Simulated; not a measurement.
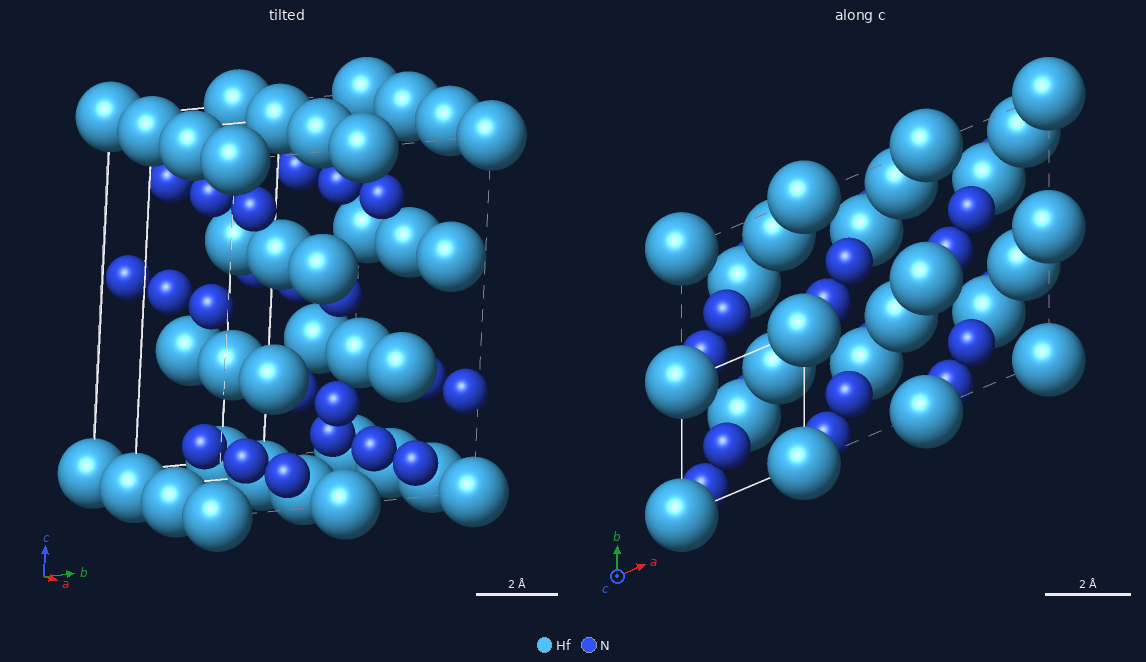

Drawn in the spheres-only manner and seen slightly off an axis and along the c axis. The solid frame is a single unit cell within a 3×2×1 block.

Hf₃N₄, a = 3.19 Å, b = 3.21 Å, c = 9.16 Å, α = 80.40°, β = 81.32°, γ = 66.12°.

The calculation used an electronic-structure code, DFT PBEsol, scalar-relativistic, plane waves, PAW, with a cutoff energy of 420 eV, k-points about 0.20 Å⁻¹ apart, Gaussian smearing of 0.05 eV, no spin polarisation.

Question: How large a gap does the method give, if there is one?

Answer: A semiconductor at this level, with a gap of 0.68 eV on the k-mesh (the true edges may lie between mesh points, so the gap can be somewhat smaller).

Question: Which way would the volume go on relaxing?

Answer: The computed pressure is 4.7 GPa (compressed: it would expand). The stress isn't hydrostatic: its largest component is 24.1 GPa in size.

Origin of the cell: a structure listed in the Materials Project. The cell was then strained or its atoms displaced on purpose. A calculation with the program used it as input.

At this level of theory the run's own cell isn't at rest (compressed, at 5 GPa and forces up to 4.0 eV/Å), so its distances can differ from those at equilibrium, the more so the softer the solid.

Run time: the PBEsol single point behind this (7 atoms in its input) took 1.8 min on 2 threads of Intel Xeon 6975P-C (Granite Rapids), with a peak memory of 2.7 GiB. The command was `dft run input.yaml --threads 2 --pin off --max-ram 5120MiB --backend cpu --events-out ev --progress --plain --runs-dir out`. The host was shared, so the time is rough. The program was a development build.
